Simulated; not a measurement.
SnO: several calculations on one system

Part 1: Relaxation

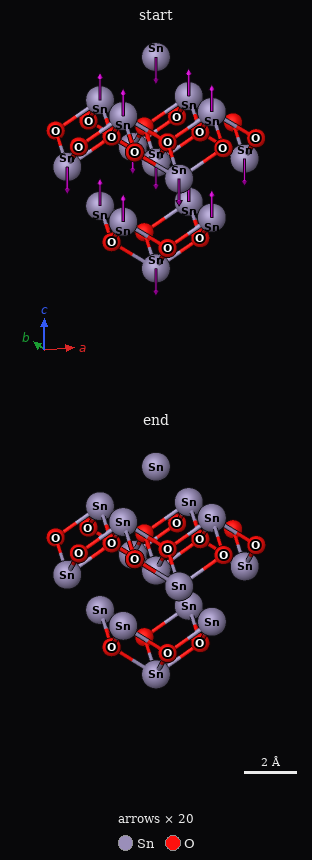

The structure of crystalline SnO (set up in P4/nmm) before (top) and after (bottom) a relaxation, at one scale. The purple arrows give the displacements (the part carried along by the change of the cell is left out), 20 times their true length.

The picture is a ball-and-stick view of the atoms within 5.0 Å of the atom that moves most (axes of the cell of the calculation), seen slightly off an axis.

Case: relaxed at 25 GPa.

All numbers below come from DFT r2SCAN, scalar-relativistic, plane waves, PAW. Settings: plane-wave cutoff 500 eV; k-point mesh 12 × 12 × 10; occupations gaussian; smearing width 0.1 eV; target pressure 25 GPa; no spin polarisation; cell and atoms relaxed; force threshold 0.008 eV/Å; at most 50 steps.

What changed between the two?

Answer. The largest moves relative to the cell, 0.056 Å, are those of Sn atoms. O stays in place. Cell: a = b 3.578 → 3.581 Å (+0.1 %), c 4.196 → 4.122 Å (−1.8 %). Volume −1.6 %. Near-neighbour distances that change, for instance: O–Sn 2.113 → 2.134 Å. The space group stays P4/nmm (No. 129). After 3 accepted moves (5 points after the start) the energy has risen by 15.0 meV per atom. With the target pressure of 25 GPa, the enthalpy E + pV changes by −18.0 meV per atom. Largest force component: 1.3 eV/Å at the start, 0.00022 eV/Å at the end. Pressure: 27.19 GPa at the start and 25.01 GPa at the end. The line search rejected the trial step at point 1 of the run, counted from 0. The SCF was repeated once at an unchanged geometry on a basis and grid sized afresh for the cell, which shifted the energy by 0.1 meV per atom at most.

Part 2: Relaxation

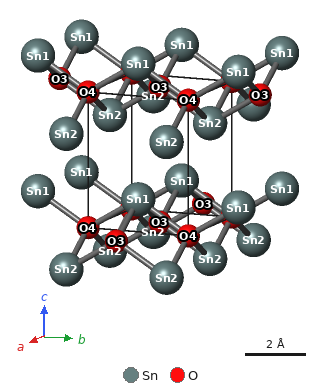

This is the input geometry for a relaxation of solid SnO (set up in P4/nmm). A ball-and-stick model of the cell of the calculation, seen slightly off an axis.

Case: relaxed at 4 GPa.

All numbers below come from DFT r2SCAN, scalar-relativistic, plane waves, PAW.

Input
```yaml
crystal:
  lattice:
    - [3.6963581383, 0.0, 0.0]
    - [0.0, 3.6963581383, 0.0]
    - [0.0, 0.0, 4.6717616855]
  atoms:
    - { symbol: Sn, position: [0.0, 0.5, 0.2387770445] }
    - { symbol: Sn, position: [0.5, 0.0, 0.7612229555] }
    - { symbol: O, position: [0.5, 0.5, 0.0] }
    - { symbol: O, position: [0.0, 0.0, 0.0] }
basis:
  ecutwfc: 500
kpoints:
  mp_grid: { grid: [10, 10, 8] }
hamiltonian:
  xc: r2scan
scf:
  occupations: { method: gaussian, width: 0.01 }
output:
  forces: true
  stress: true
  eigenvalues: true
relax:
  adjacent_minimum: "off"
  f_tol: 0.008
  max_steps: 50
  cell: { stress_tol: 0.08, p_target: 4.0 }
```

Launched with:
```bash
dft run input.yaml --threads 1 --pin off --max-ram 2560MiB --backend cpu --events-out ev --progress --plain --runs-dir out
```

Predict the outcome.

Answer. The largest moves relative to the cell, 0.057 Å, are those of Sn1 and Sn2. Sn1 goes along +c. O stays in place. The volume changes by +1.1 %, with a = b 3.696 → 3.759 Å (+1.7 %), c 4.672 → 4.566 Å (−2.3 %). Near-neighbour distances that change, for instance: Sn1–O3 2.159 → 2.202 Å. The space group stays P4/nmm (No. 129). Over 5 accepted moves (6 points after the start) the energy falls by 29.1 meV per atom. With the target pressure of 4 GPa, the enthalpy E + pV changes by −24.9 meV per atom. The largest force component goes from 1.3 to 0.00063 eV/Å. Pressure: 10.84 GPa at the start and 4.02 GPa at the end. The SCF was repeated once at an unchanged geometry on a basis and grid sized afresh for the cell, which shifted the energy by 0.1 meV per atom at most.

The end point in the same view:

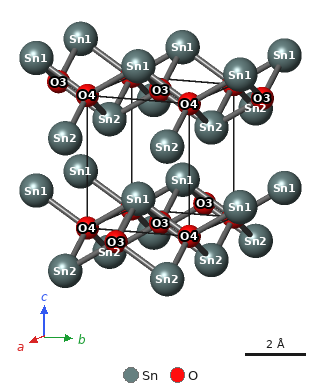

Limits of the set-up: without a dispersion correction the spacing of layers or molecules that only dispersion holds together is unreliable.

Part 3: Series

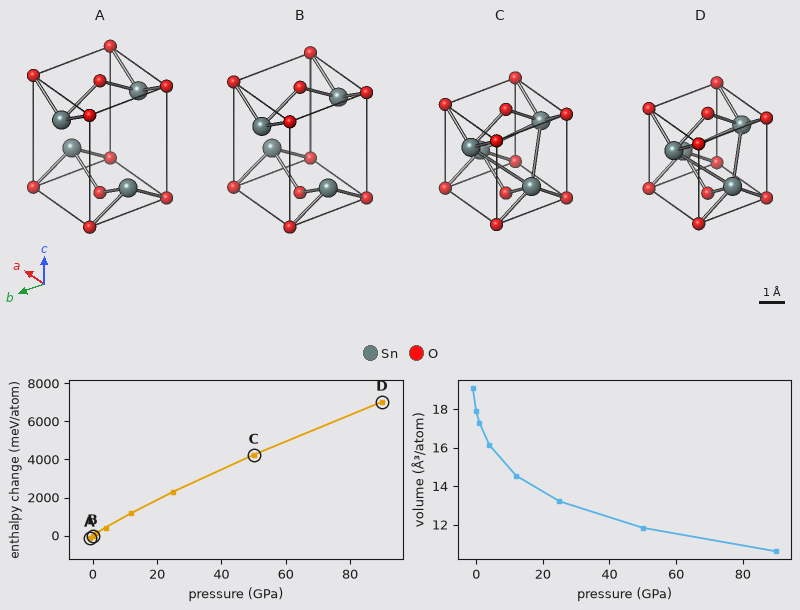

Members of a series of calculations on solid SnO (set up in P4/nmm), marked on the first curve. Style: ball-and-stick. Shown: the cell of the calculation, from a free direction.

Theory: DFT r2SCAN, scalar-relativistic, plane waves, PAW. Set-up: plane-wave cutoff 500 eV; occupations gaussian; no spin polarisation. The k-mesh is chosen for each cell (10×10×8, 12×12×10, 12×12×12). Smearing widths differ between the runs.

### How does the crystal respond to pressure?

The structure is relaxed at several pressures. A (pressure −1.0 GPa): enthalpy change −115 meV/atom, volume 19.08 Å³ per atom. B (pressure 0.0 GPa): enthalpy change 0.0 meV/atom, volume 17.89 Å³ per atom. C (pressure 50.0 GPa): enthalpy change 4246 meV/atom, volume 11.84 Å³ per atom. D (pressure 90.0 GPa): enthalpy change 7037 meV/atom, volume 10.62 Å³ per atom. The rest compares A with D. Cell: a = b 3.817 → 3.369 Å (−11.7 %), c 5.239 → 3.743 Å (−28.6 %). Volume −44.4 %. Among the bonded contacts that change: Sn–Sn 3.988 → 2.791 Å, O–Sn 2.229 → 2.036 Å.

Limits of the set-up: without a dispersion correction the spacing of layers or molecules that only dispersion holds together is unreliable.

Time and hardware: 8 of the runs behind this (inputs of 4 atoms) took 2.1 to 5.7 min of wall time each (median 4.8 min), on one thread of Intel Xeon Platinum 8375C (Ice Lake) or Intel Xeon at 2.5 GHz (Skylake/Cascade Lake). Of these: r2SCAN cell relaxation, 2.1 min. The hosts were shared, so the times are rough. The program was a development build.
